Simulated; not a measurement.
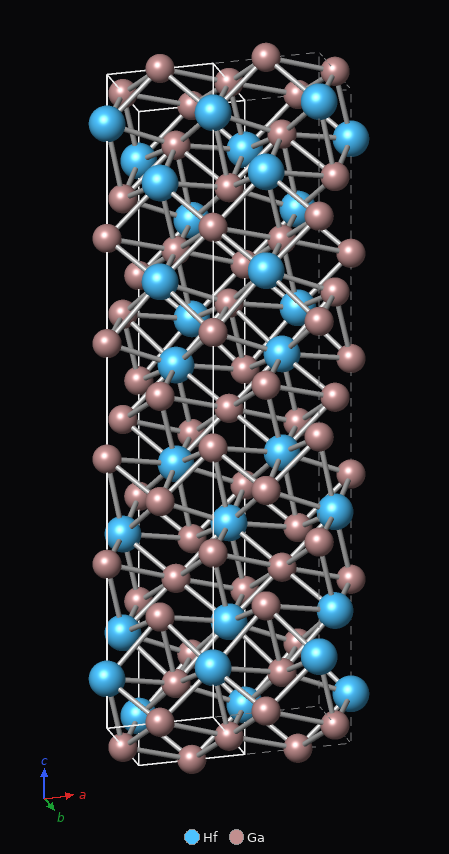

An orthographic ball-and-stick view of the structure, from a general direction. A 2×1×1 array of cells is drawn; the conventional unit cell has the solid edges. Cell: a = 4.066 Å, b = 4.066 Å, c = 25.631 Å, α = 90.00°, β = 90.00°, γ = 90.00°.

Give a description of the structure.

The material is HfGa₂. The structure has I4_1/amd (No. 141) symmetry and a body-centred tetragonal lattice. Content of the cell: 8 Hf, 16 Ga (Z = 8). Numbers of contacts at bonding distance: Hf 10 and Ga 8. Some metal-metal contacts may not be counted.

The model was built from a structure as deposited in the Crystallography Open Database. A relaxation with DFT PBE, scalar-relativistic, plane waves, PAW gave the geometry drawn.

Run time: the PBE cell relaxation behind this (12 atoms in its input) needed 4.4 min of wall time on 4 threads of Intel Xeon 6975P-C (Granite Rapids), with a peak memory of 4.2 GiB. The host was shared, and the program was a development build.
